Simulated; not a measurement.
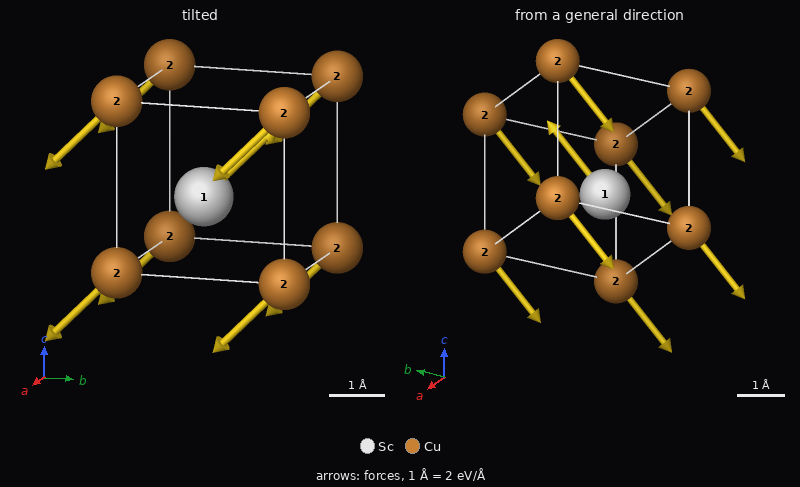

The image is a spheres-only drawing of a crystal, viewed slightly off an axis and from a general direction. The simulation cell is drawn as a box. The arrows are the computed forces on the atoms.

System: ScCu. Run with DFT PBEsol, scalar-relativistic, plane waves, PAW and these settings: an energy cutoff of 420 eV, k-points on a 14×14×14 grid, Gaussian smearing of 0.15 eV, no spin polarisation.

### Are the atoms in equilibrium?

No. The atoms still feel forces of up to about 3.1 eV/Å, far above a usual threshold of 0.01 to 0.03 eV/Å.

### Which atom carries the strongest force?

Sc1 and Cu2, about 3.1 eV/Å.

Origin of the cell: a structure as deposited in the Crystallography Open Database. The cell was then strained or its atoms displaced on purpose. It was run through an electronic-structure code as a DFT input.

Run time: the PBEsol single point behind this (2 atoms in its input) took 19 s of wall time on one thread of Intel Xeon 6975P-C (Granite Rapids), with a peak memory of 0.62 GiB. The host was shared, so the time is rough. The program was a development build.
